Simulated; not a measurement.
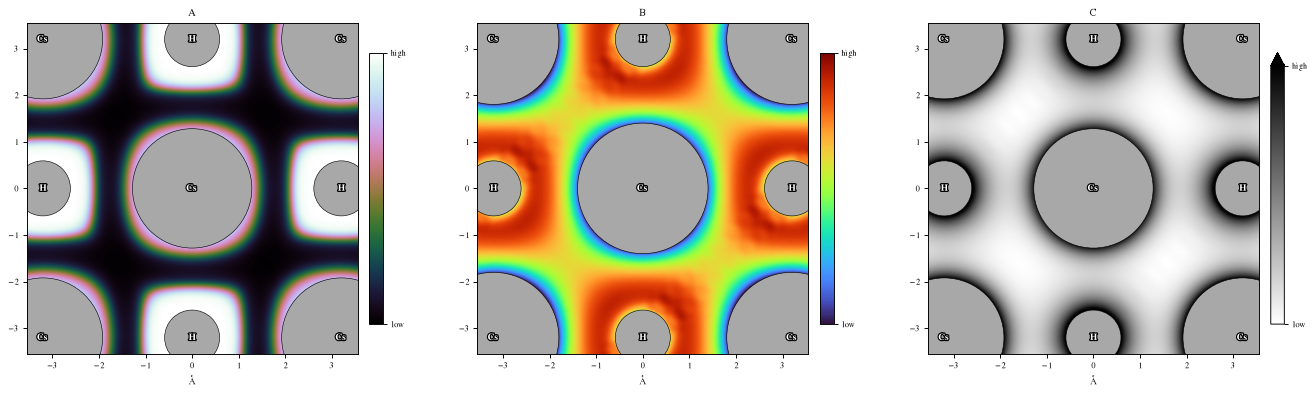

CsH: 3 fields on the (100) plane of the conventional cell, with unlabelled colour scales. Grey discs cover the atomic cores.

Space group Fm-3m; started from the measured structure prototype, which need not be the ambient phase; changed on purpose from its base cell (hydrostatic strain +0.4%).

These are results of DFT, PBE, plane waves, PAW, not measurements.

Which field does each panel show? The fields are: electron localisation function, electrostatic potential energy of an electron and valence pseudo-density.

Panel A: electron localisation function. Panel B: electrostatic potential energy of an electron (low next to the atoms, rising into the space between them). Panel C: valence pseudo-density. From the grid: Cs–H (3.20 Å): ρ at the midpoint is about 0.09 e/Å³; the ELF climbs to about 1 towards the hydrogen.

The PBE single point behind this (2 atoms in its input) needed 0.84 s of wall time on 4 threads of Intel Xeon Platinum 8259CL (Skylake/Cascade Lake), with a peak memory of 0.39 GiB. The host was shared, and the program was a development build.
